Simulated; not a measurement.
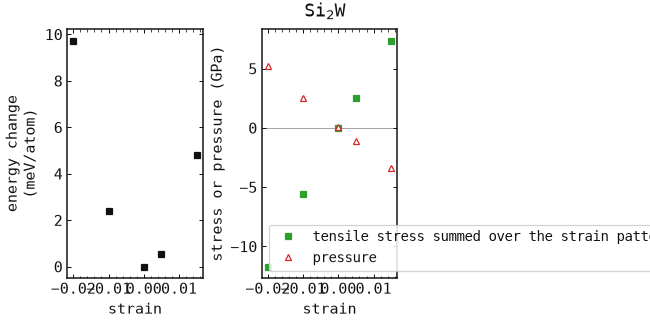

The plot gives the computed energy change, tensile stress summed over the strain pattern and pressure against strain for Si₂W, space group I4/mmm (No. 139).

Structure:
```xyz
3
Lattice="-1.6145 1.6145 3.9334 1.6145 -1.6145 3.9334 1.6145 1.6145 -3.9334" Properties=species:S:1:pos:R:3 pbc="T T T"
Si    0.0000    0.0000    2.6320
Si    0.0000    0.0000    5.2348
W     0.0000    0.0000    0.0000
```

Calculation: homogeneous strain of a crystal along one Voigt pattern with engineering shear, fractional coordinates fixed, by plane-wave density functional theory with PAW datasets, free energies less that of the undisturbed cell, pressure positive in compression; scalar-relativistic. Level: PBE, no spin polarisation.

| setting | value |
| --- | --- |
| wave cutoff | 420 eV |
| k mesh | 20×20×20 |
| occupations | Gaussian |
| smearing width | 0.15 eV |
| k shift | (0, 0, 0) (mesh steps) |
| start | relaxed |
| strain pattern | (0, 0, 1, 0, 0, 0) (xx yy zz yz xz xy with engineering shear) |

Q: Does the undistorted structure sit at the bottom of the curve?

A: Yes: the energy rises on both sides of the starting structure, which is therefore a minimum along this path.

Q: Read off the course of the tensile stress summed over the strain pattern.

A: It rises from −11.7 GPa at strain −0.020 to 7.4 GPa at 0.015, and changes sign near 0.000.

The computed values:

| strain | energy change (meV/atom) | tensile stress summed over the strain pattern (GPa) | pressure (GPa) |
| --- | --- | --- | --- |
| −0.020 | 9.73 | −11.7 | 5.254 |
| −0.010 | 2.38 | −5.6 | 2.542 |
| 0.000 | 0.00 | 0.0 | 0.035 |
| 0.005 | 0.54 | 2.5 | −1.144 |
| 0.015 | 4.80 | 7.4 | −3.359 |

Timing: 5 of the runs behind this (PBE single point; inputs of 3 atoms) took 13 to 17 s of wall time each (median 15 s), on one thread of Intel Xeon 6975P-C (Granite Rapids). Launch command: `dft run input.yaml --threads 1 --pin off --max-ram 2560MiB --backend cpu --events-out ev --progress --plain --runs-dir out`. The hosts were shared with other jobs. The program was a development build.
